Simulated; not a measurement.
Given this structure:

```xyz
8
Lattice="5.2496 0.0000 0.0000 0.0000 5.2496 0.0000 0.0000 0.0000 5.2496" Properties=species:S:1:pos:R:3 pbc="T T T"
Al    0.0000    0.0000    0.0000
P     1.3124    1.3124    1.3124
Al    0.0000    2.6248    2.6248
P     1.3124    3.9372    3.9372
Al    2.6248    0.0000    2.6248
P     3.9372    1.3124    3.9372
Al    2.6248    2.6248    0.0000
P     3.9372    3.9372    1.3124
```

Q: Give a crystallographic description of this input.

A: Its composition is AlP. Space group F-43m (No. 216), lattice face-centred cubic. This arrangement goes by the name zinc blende (sphalerite type). Atoms per cell: 8 (4 Al, 4 P). The polyhedra are AlP4 tetrahedra; they share corners. Around each Al lie four P in a tetrahedral arrangement at 2.27 Å. About every P there are four Al in a tetrahedral arrangement at 2.27 Å. The bonds build a three-dimensional framework.

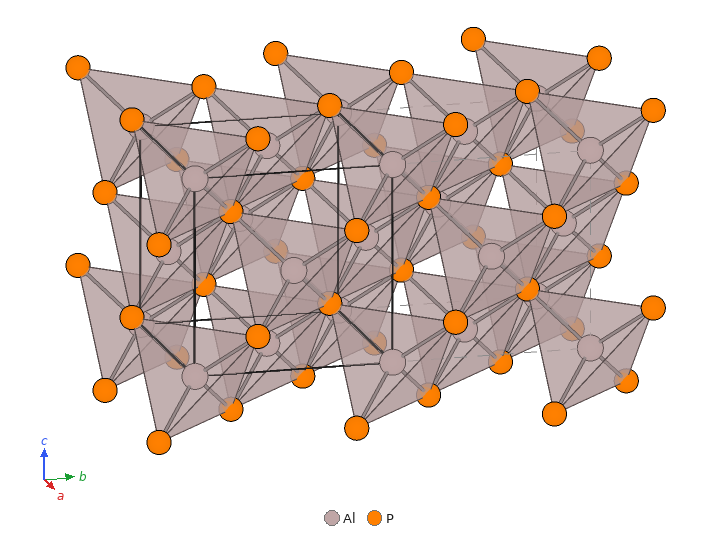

Polyhedral drawing of the structure, looking slightly off an axis. A block of 1×2×1 cells is shown, with one conventional unit cell in solid outline. A few atoms beyond the faces are included.

The structure was taken from a structure as deposited in the Crystallography Open Database. It was relaxed with DFT PBE, scalar-relativistic, plane waves, PAW under a constraint or pressure on the cell, so some stress remains.

At this level of theory the cell isn't at rest (compressed, at 16 GPa), so its distances can differ from those at equilibrium, the more so the softer the solid.

Cost: the PBE cell relaxation behind this (2 atoms in its input) took 6.6 s (wall time) on one thread of Intel Xeon at 2.5 GHz (Skylake/Cascade Lake), with a peak memory of 0.32 GiB. Launch command: `dft run input.yaml --threads 1 --pin off --max-ram 3072MiB --backend cpu --events-out ev --progress --plain --runs-dir out`. The host was shared with other jobs. The program was a development build.
